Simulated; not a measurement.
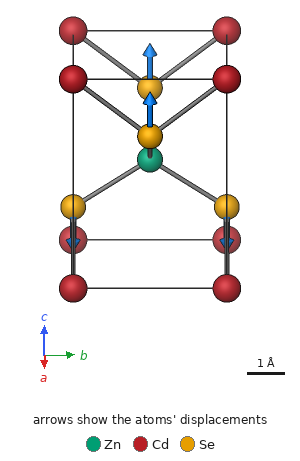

One vibrational mode of crystalline ZnCdSe2 at the zone centre. The blue arrows give the relative displacements of the atoms. The picture is a ball-and-stick view of the cell of the calculation, seen from a free direction.

Theory: DFT PBE, scalar-relativistic, plane waves, PAW. (plane-wave cutoff 420 eV; k-point mesh 8 × 8 × 6; occupations fixed; no spin polarisation)

Frequencies are those without the non-analytic (LO–TO) term.

> Describe the mode and give its frequency.

This is the A₁ mode at 173 cm⁻¹, optical level 4 of 6, counted from below, Raman-active by symmetry. The Zn and Cd atoms stay at rest; all motion is along c; atoms of one kind move against one another, with no net shift of their sublattice.

The PBE phonon run behind this took 32 min (wall time) on one thread of Intel Xeon at 2.7 GHz, with a peak memory of 1.9 GiB. The host was shared, so the time is rough. The program was a development build.
